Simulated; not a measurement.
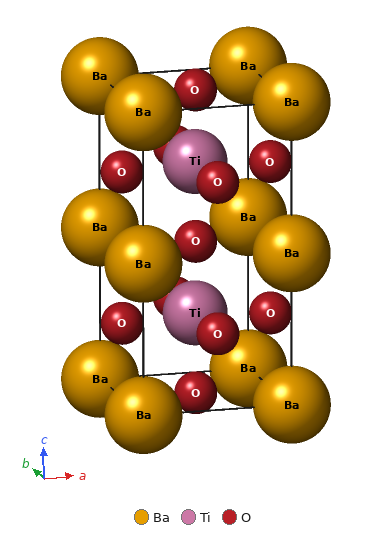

The figure gives a spheres-only picture of the atoms, viewed slightly off an axis. Lines trace the edges of the simulation cell.

```
CELL_PARAMETERS angstrom
-3.94656 0.00000 0.00000
0.00000 -2.81143 2.82139
0.00000 5.62286 5.64278
ATOMIC_POSITIONS crystal
Ba 0.00000 0.00000 0.00000
Ba 0.00000 0.00000 0.50000
Ti 0.50000 0.51700 0.25850
Ti 0.50000 0.51700 0.75850
O 0.00000 0.48900 0.24450
O 0.00000 0.48900 0.74450
O 0.50000 0.99233 0.25227
O 0.50000 0.99233 0.75226
O 0.50000 0.50453 0.49617
O 0.50000 0.50453 0.99616
```

Level of theory and settings: DFT, PAW plane waves, r2SCAN, plane waves up to 500 eV, k-points on a 5×5×3 grid, Gaussian smearing of 0.12 eV, collinear spins.

### Predict the Bader charges.

Ba +1.57 e; Ti +2.31 e; O -1.29 e.

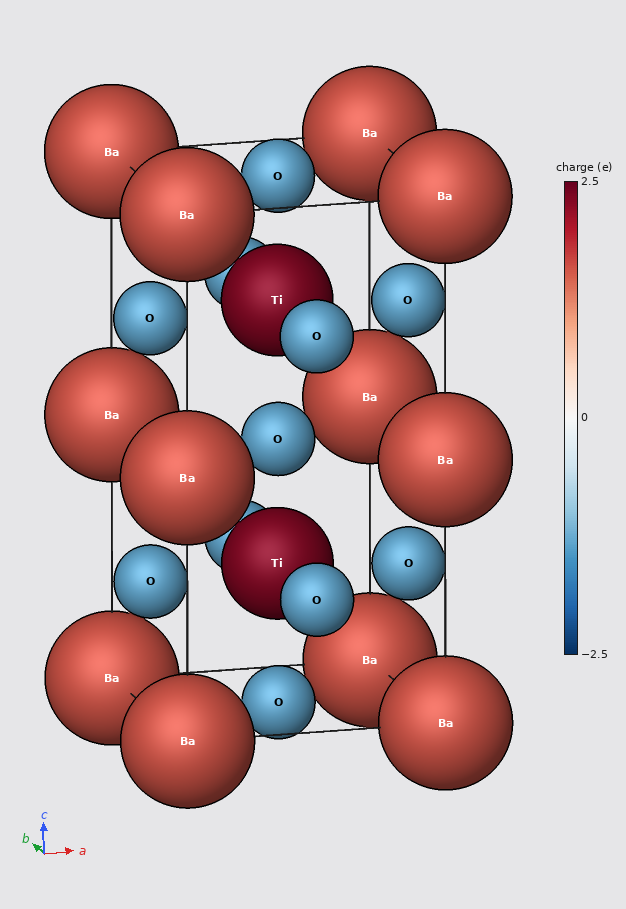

The atoms coloured by those charges.

What is drawn is a structure as deposited in the Crystallography Open Database, scaled to 97.3 % of the listed volume; it hasn't been relaxed. It was run through an electronic-structure code as a DFT input.

At this level of theory the cell isn't at rest (compressed, at 5 GPa), so its distances can differ from those at equilibrium, the more so the softer the solid.

Timing: the run behind this (10 atoms in its input) took 94 s on 2 threads (processor not recorded). The program was a development build.
